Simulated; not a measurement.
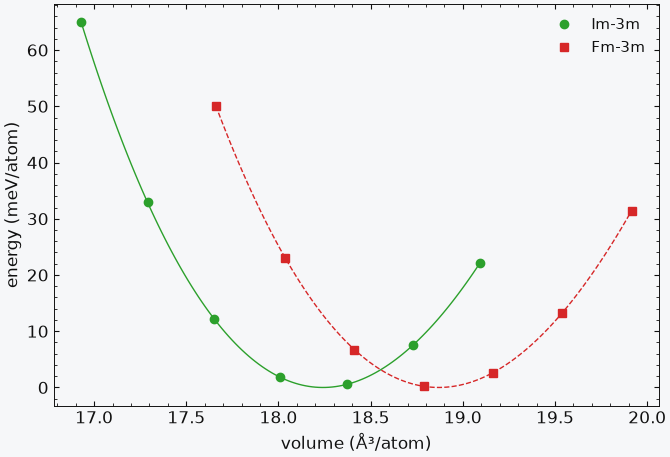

The plot gives the computed energy against volume, with one curve for each structure, for Ta. Each energy curve has its own zero, so the curves don't rank the structures.

Computed with an electronic-structure code: all-electron LAPW DFT, no spin polarisation; energies at scaled volumes of the given cell, shape and fractions fixed, counted from the fit's minimum, third-order Birch-Murnaghan fit. Level: PBE.

- k mesh: 11×11×11
- occupations: Fermi–Dirac
- smearing width: 0.05 eV
- potentials: all electron LAPW, scalar relativistic

The numbers behind the figure:

Im-3m:
```tsv
volume (Å³/atom)	energy (meV/atom)
16.93	64.99
17.29	32.91
17.65	12.25
18.01	1.81
18.37	0.55
18.73	7.56
19.09	22.05
```

Fm-3m:
```tsv
volume (Å³/atom)	energy (meV/atom)
17.66	50.10
18.04	23.08
18.41	6.75
18.79	0.20
19.16	2.63
19.54	13.26
19.92	31.39
```

Timing: of two timed runs behind this (PBE equation of state), the shorter took 25 s of wall time and the longer 52 s, on one thread of AMD EPYC 9R45 (Zen 5) or Arm Neoverse V1. The hosts were shared, so the times are rough. The program was a development build.
